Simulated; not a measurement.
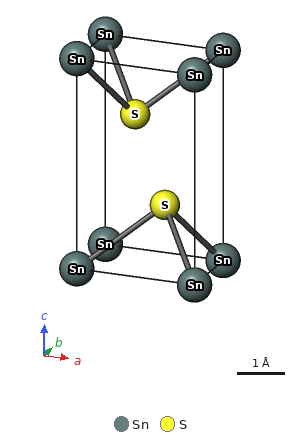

Lattice vibrations of crystalline SnS₂ relaxed at 50 GPa, space group P-3m1 (No. 164), at the zone centre. Style: ball-and-stick. Shown: the cell of the calculation, slightly off an axis.

Theory: DFT PBE+D3(BJ), scalar-relativistic, plane waves, PAW. Set-up: plane-wave cutoff 420 eV; k-point mesh 12 × 12 × 10; occupations fermi dirac; smearing width 0.15 eV; target pressure 50 GPa; no spin polarisation.

The frequencies depend somewhat on the k-mesh and the smearing.

**Give the spectrum at this point.**

The calculation's cell holds 3 atoms, so there are 6 optical modes, in 4 levels. The optical modes span E_u + E_g + A₂u + A₁g. No level is unstable.

```
level  symmetry  frequency (cm⁻¹)         activity
    1       E_u               295  infrared-active
    2       E_g               361     Raman-active
    3       A₂u               400  infrared-active
    4       A₁g               408     Raman-active
```

In this calculation the crystal has no gap, so free carriers would screen its infrared response.

The displacement patterns (one member of each degenerate set):

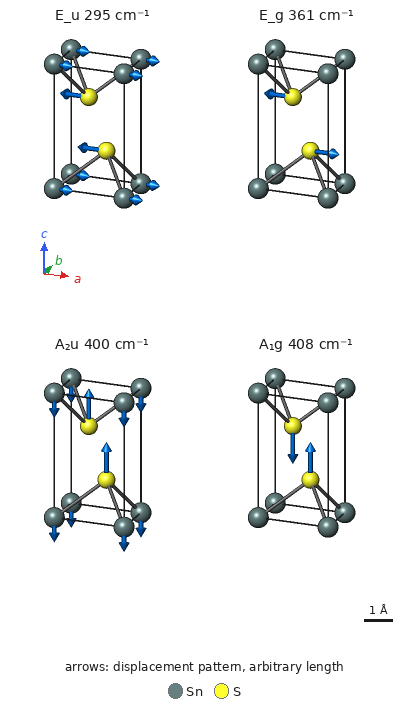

The PBE+D3(BJ) phonon run behind this took 59 s of wall time on one thread of Intel Xeon 6975P-C (Granite Rapids), with a peak memory of 1.3 GiB. Command: `dft run input.yaml --threads 1 --pin off --max-ram 3072MiB --backend cpu --events-out ev --progress --plain --runs-dir out`. The host was shared with other jobs. The program was a development build.
